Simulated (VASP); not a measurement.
The cell of CdBr₂ (R-3m). Origin of the cell: an entry of the Crystallography Open Database, as set up for an electronic-structure calculation.

```yaml
crystal:
  lattice:
    - [3.95000, 0.00000, 0.00000]
    - [-1.97500, 3.42080, 0.00000]
    - [0.00000, 0.00000, 18.67000]
  atoms:
    - { symbol: Cd, position: [0.00000, 0.00000, 0.00000] }
    - { symbol: Br, position: [0.66667, 0.33333, 0.08333] }
    - { symbol: Br, position: [0.00000, 0.00000, 0.25000] }
    - { symbol: Cd, position: [0.66667, 0.33333, 0.33333] }
    - { symbol: Br, position: [0.33333, 0.66667, 0.41667] }
    - { symbol: Br, position: [0.66667, 0.33333, 0.58333] }
    - { symbol: Cd, position: [0.33333, 0.66667, 0.66667] }
    - { symbol: Br, position: [0.00000, 0.00000, 0.75000] }
    - { symbol: Br, position: [0.33333, 0.66667, 0.91667] }
```

> Take as void every point where the procrystal density (the sum of the densities of spherically averaged neutral Hartree-Fock atoms) is below 0.002 e/bohr³. From Rb on the atoms have core potentials, so only their outer electrons count. What do the voids look like?

The voids take about 1.8 % of the cell (4.5 Å³ of 252.3 Å³) and are bounded by about 20 Å² of surface per cell. They are isolated pockets that do not connect across cells.

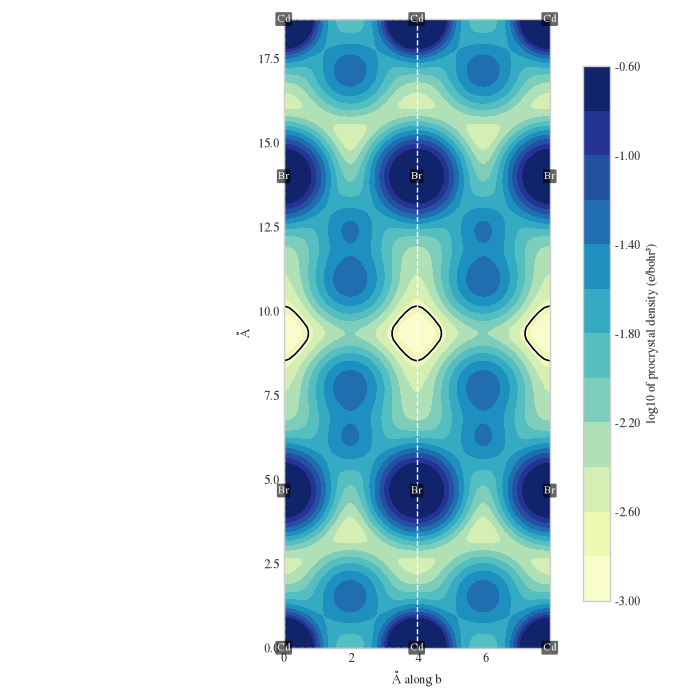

The procrystal density on the section x = 0.000 (parallel to b and c; the dashed line is one cell); the black line bounds the voids.

Timing: the PBE single point behind this (3 atoms in its input) took 6.4 min of wall time on one MPI rank of AMD EPYC 7R13 (Zen 3). Command: `mpirun -np 1 vasp_std > vasp.out`. The host was shared, so the time is rough.
